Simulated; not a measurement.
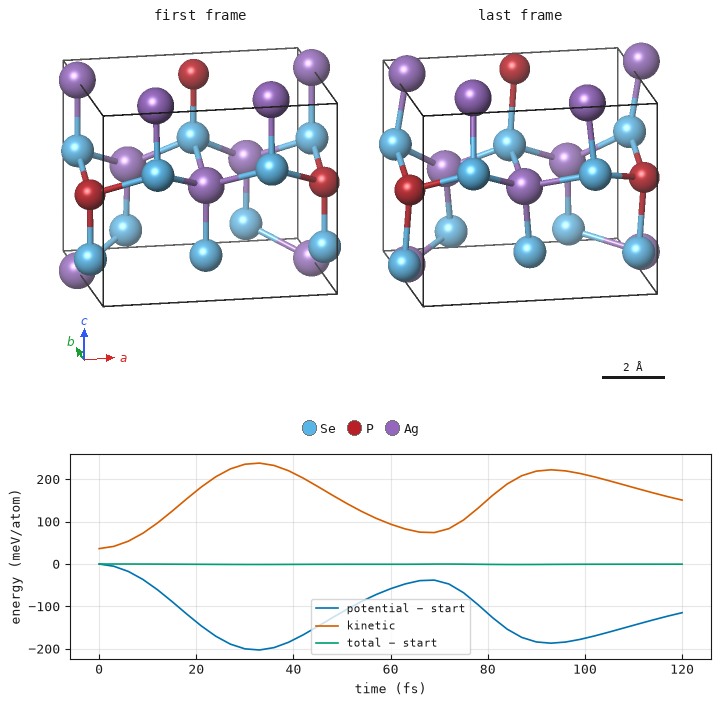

A Born-Oppenheimer molecular dynamics run of a 16-atom cell of Ag3PSe4 (set up in Pmn2_1), 120 fs long. A ball-and-stick model of the simulation cell, seen slightly off an axis. Bonds to atoms that aren't drawn are left out.

Level of theory: DFT, PAW plane waves, PBE. Set-up: plane-wave cutoff 420 eV; k-point mesh 2 × 2 × 3; Fermi-Dirac smearing 0.1 eV; constant energy (NVE); velocities drawn for 300 K; time step 3 fs.

Check the integration.

The total energy stays between −1.2 and 0.015 meV per atom of its start. A straight-line fit has a slope that amounts to −0.15 meV per atom over 120 fs (under 0.1 % of the mean kinetic energy), and the ripple about it is 0.5 % of the kinetic energy's fluctuation. With a drift under 2 % and a ripple under 7 %, the integration is accurate. Over the second half the temperature averages 1306 K (spread ±427 K). It is well above the start because potential energy is released as heat. The potential energy is still drifting at the end, so the run hasn't reached equilibrium. The potential energy in the second half lies on average 122 meV per atom below the first frame.

Cost: 4.2 min on 2 threads of Intel(R) Xeon(R) 6975P-C (Granite Rapids), with other jobs on the host, peak memory 1.2 GiB.
